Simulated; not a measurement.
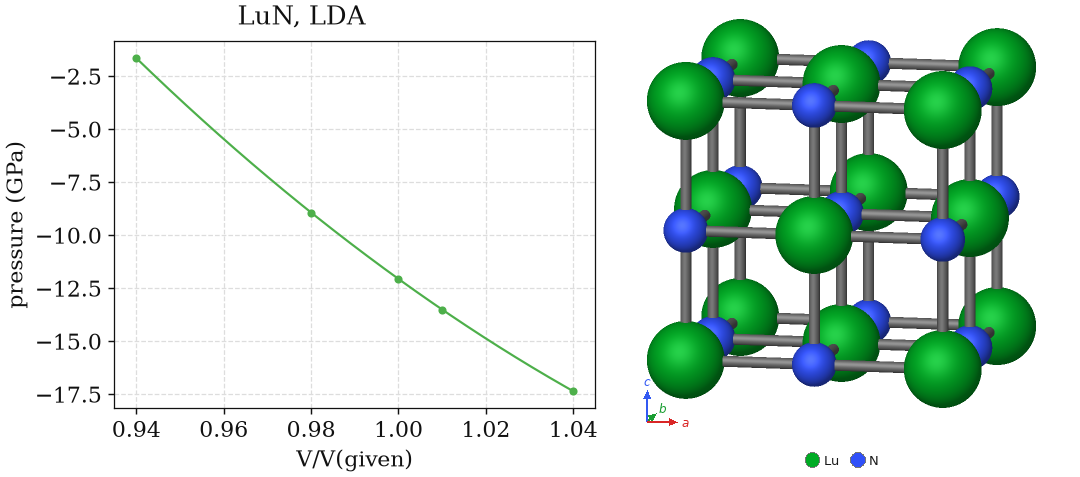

The plot gives the computed pressure against V/V(given) for LuN, space group Fm-3m (No. 225). The conventional cell is drawn beside the plot.

Cell as given: a = 3.370 Å, b = 3.370 Å, c = 3.370 Å, α = 60.00°, β = 60.00°, γ = 60.00°; 2 atoms.

Method: periodic Kohn-Sham DFT of a crystal at fixed atoms, scaled to the stated factor times the given cell; pressure positive in compression. Level: LDA.

- method: frozen-core PAW
- relativity: scalar
- k mesh: 9×9×9
- occupations: Fermi–Dirac
- smearing width: 0.03 eV
- wave cutoff: 420 eV
- PAW set: soft_2

V(given) is 13.53 Å³/atom.

### How does the pressure vary with V/V(given)?

It falls from −1.6 GPa at V/V(given) 0.94 to −17.3 GPa at 1.04.

Keep in mind: PAW files made with PBE; no spin-orbit coupling on heavy atoms; the volumes run don't bracket the minimum of the energy, so any equilibrium value is extrapolated.

Run times: 5 timed runs behind this (inputs of 2 atoms) needed 3.6 to 11 s of wall time each (median 3.8 s), on one thread of Intel Xeon Platinum 8375C (Ice Lake) or Intel Xeon Platinum 8488C (Sapphire Rapids). The hosts were shared, and the program was a development build.
